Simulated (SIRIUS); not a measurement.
**HfB2: 7 runs along one coordinate**

System: HfB2 (P6/mmm, 3 atoms in the cell).
Method: Kohn-Sham DFT of a periodic cell, PBEsol, dojo-sr-pbesol-0.4.1-standard, no spin polarisation (SIRIUS 7.12.0).

The 7 runs differ only in the geometry, by an even scaling of the cell at fixed fractional positions. The structure derives from an entry of the Crystallography Open Database.

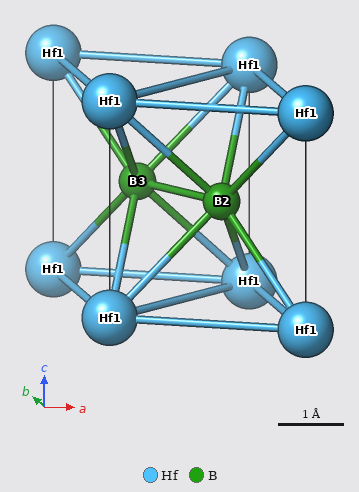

Figure 1. The structure of run 4 (ball-and-stick view of the cell of the calculation, seen slightly off an axis; atoms are numbered from 1 in the order of the input).

### Input of run 4
```
{
  "control": {
    "processing_unit": "cpu",
    "verbosity": 2,
    "num_bands_to_print": 16,
    "print_forces": true,
    "print_stress": true
  },
  "parameters": {
    "electronic_structure_method": "pseudopotential",
    "xc_functionals": ["XC_GGA_X_PBE_SOL", "XC_GGA_C_PBE_SOL"],
    "gk_cutoff": 8.8,
    "pw_cutoff": 17.6,
    "ngridk": [10, 10, 8],
    "shiftk": [0, 0, 0],
    "smearing": "fermi_dirac",
    "smearing_width": 0.0018374661,
    "num_bands": 16,
    "num_mag_dims": 0,
    "num_dft_iter": 100,
    "energy_tol": 1e-08,
    "density_tol": 1e-06
  },
  "iterative_solver": {
    "type": "davidson",
    "min_tolerance": 1e-10
  },
  "mixer": {
    "type": "anderson",
    "beta": 0.7,
    "max_history": 8
  },
  "settings": {
    "tol_ne": 1e-10,
    "pseudo_grid_cutoff": 6.5
  },
  "unit_cell": {
    "lattice_vectors": [
      [5.933740031325, 0.0, 0.0],
      [-2.966870015662, 5.138769606612, 0.0],
      [0.0, 0.0, 6.576246913698]
    ],
    "atom_coordinate_units": "lattice",
    "atom_types": ["Hf", "B"],
    "atom_files": {
      "Hf": "Hf.json",
      "B": "B.json"
    },
    "atoms": {
      "Hf": [
        [0.0, 0.0, 0.0]
      ],
      "B": [
        [0.6666666667, 0.3333333333, 0.5],
        [0.3333333333, 0.6666666667, 0.5]
      ]
    }
  }
}
```

Command:
```bash
upf_to_json Hf.upf
upf_to_json B.upf
OMP_NUM_THREADS=1 sirius.scf --input=sirius.json --output=out.json --task=0
```

Run 3 differs from it as follows:
```diff
-      [5.933740031325, 0.0, 0.0],
-      [-2.966870015662, 5.138769606612, 0.0],
-      [0.0, 0.0, 6.576246913698]
+      [5.893915072756, 0.0, 0.0],
+      [-2.946957536472, 5.104280180718, 0.0],
+      [0.0, 0.0, 6.532109698567]
```

### Results, with one run withheld

| run | volume per atom (Å³) | free energy per atom, from the lowest run given (meV) | pressure (GPa) |
| --- | --- | --- | --- |
| 1 | 9.311 | 17.23 | 13.73 |
| 2 | 9.509 | 4.22 | 7.36 |
| 3 | 9.707 | ? | ? |
| 4 | 9.905 | 0.00 | −3.64 |
| 5 | 10.103 | 7.44 | −8.38 |
| 6 | 10.301 | 20.46 | −12.67 |
| 7 | 10.499 | 38.53 | −16.56 |

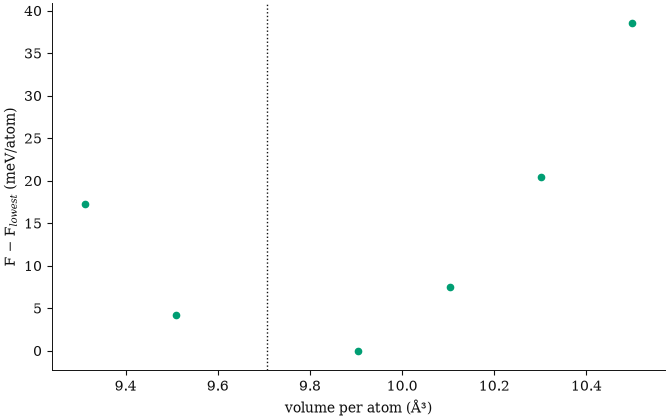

Figure 2. Free energy per atom of the runs given; the dotted line marks run 3.

Fit the runs given and predict run 3.

A cubic polynomial in V^(−2/3) (the Birch–Murnaghan form), fitted to the 6 runs given, misses them by under 0.01 meV per atom. With x = V^(−2/3) − 0.21655 Å⁻², it reads F = 0.44275 − 1748.2 x + 3.7722e+05 x² − 1.0099e+05 x³ (meV per atom). At run 3 it gives −1.29 meV per atom, and the run itself gives −1.29. The slope of the fit gives a pressure −dF/dV of 1.62 GPa there, and the run prints 1.59 GPa. The fit has its minimum at 9.766 Å³ per atom, where V d²F/dV² gives 263 GPa. Cell shape and fractional positions are held, so this is the stiffness under even scaling; the relaxed bulk modulus wasn't computed.

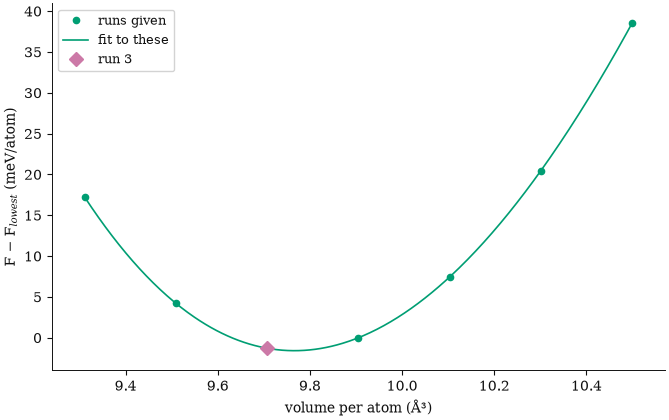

Figure 3. The fit and the withheld run.

### Some lines of the output (run 3)
```
[...]
[find] Total energy                   :     -62.37349683 (Ha),    -124.74699366 (Ry)
[find] Free energy (E-TS)             :     -62.37359085 (Ha),    -124.74718170 (Ry)
[find] Efermi                         :       0.61080887
[find] Total energy                   :     -62.37349684 (Ha),    -124.74699368 (Ry)
[find] Free energy (E-TS)             :     -62.37359086 (Ha),    -124.74718171 (Ry)
[find] Efermi                         :       0.61080948
[find] Free energy (E-TS)             :     -62.37359086 (Ha),    -124.74718172 (Ry)
[find] Efermi                         :       0.61080924
[find] Total energy                   :     -62.37349684 (Ha),    -124.74699369 (Ry)
[find] Efermi                         :       0.61080946
[find] Efermi                         :       0.61080954
[find] Efermi                         :       0.61080956
[find] Efermi                         :       0.61080958
[find] Efermi                         :       0.61080963
```

Notes: Spin–orbit coupling is left out, which matters for Hf.

Run times: 7 timed runs behind this (PBEsol single point; inputs of 3 atoms) needed 78 s to 1.7 min of wall time each (median 88 s), on one thread of Intel Xeon Platinum 8259CL (Skylake/Cascade Lake). The hosts were shared, so the times are rough.
